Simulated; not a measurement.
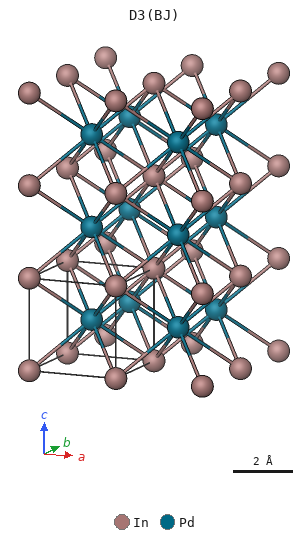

Crystalline InPd (set up in Pm-3m), relaxed (cell and atoms) with several dispersion corrections. The picture shows the result with D3(BJ). The picture is a ball-and-stick view of the cell of the calculation, repeated 2 × 2 × 3 with one cell outlined, seen slightly off an axis.

Computed with an electronic-structure code: PBEsol, built-in PAW. Settings: plane-wave cutoff 420 eV; k-point mesh 8 × 8 × 8; occupations fermi-dirac; smearing width 0.05 eV; no spin polarisation; cell and atoms relaxed; force threshold 0.01 eV/Å.

```json
{"dispersion correction": "D3(BJ)", "volume (Å³/atom)": "16.503", "a (Å)": "3.208"}
{"dispersion correction": "none", "volume (Å³/atom)": "17.113", "a (Å)": "3.247"}
{"dispersion correction": "D4", "volume (Å³/atom)": "16.811", "a (Å)": "3.228"}
{"dispersion correction": "D3(BJ)-ATM", "volume (Å³/atom)": "?", "a (Å)": "?"}
```

Q: Estimate the missing row from the others, and compare with the calculation.

A: With D3(BJ)-ATM the volume falls between D3(BJ) (16.503) and D4 (16.811). The calculation gives 16.621 Å³/atom (a = 3.215 Å). In order of volume: D3(BJ) < D3(BJ)-ATM < D4 < none; the spread is 3.7 %.

Timing: 4 timed runs behind this (inputs of 2 atoms) took 5 to 6.6 s of wall time each, on 2 threads of Arm Neoverse V1. For example: PBEsol cell relaxation, 5 s; PBEsol+D3(BJ) cell relaxation, 5.1 s; PBEsol+D4 cell relaxation, 6.5 s. Each time covers all that its run computed. The hosts were shared, and the program was a development build.
